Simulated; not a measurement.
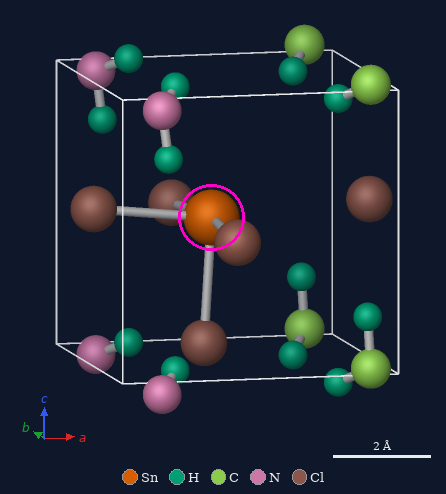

This ball-and-stick model is shown slightly off an axis. One conventional unit cell is framed, with atoms on its boundary repeated.

The box has a = 5.92 Å, b = 5.66 Å, c = 5.98 Å, α = 90.00°, β = 90.11°, γ = 90.00°.

Pairs joined by sticks: C–H up to 1.37 Å, C–N up to 1.71 Å, Cl–Sn up to 3.13 Å, H–N up to 1.32 Å (cut-off distances).

**What composition does the cell have?**

SnH6CNCl3. The cell holds 1 Sn, 6 H, 1 C, 1 N, 3 Cl, counting shared atoms by their share.

**Look at the ringed atom: what is it and what does it bond to?**

It is the only tin atom in the cell, bonded to four Cl at about 2.5 to 2.8 Å.

**Determine the space group.**

Pm (No. 6).

Its origin is a structure listed in the Materials Project. Earlier steps of the study may have refined or changed the cell and positions. The program was used for an electronic-structure calculation on it.

Cost: the PBE+D3(BJ) single point behind this (12 atoms in its input) took 8.1 s on 2 threads of Arm Neoverse V2, with a peak memory of 0.49 GiB. The host was shared with other jobs. The program was a development build.
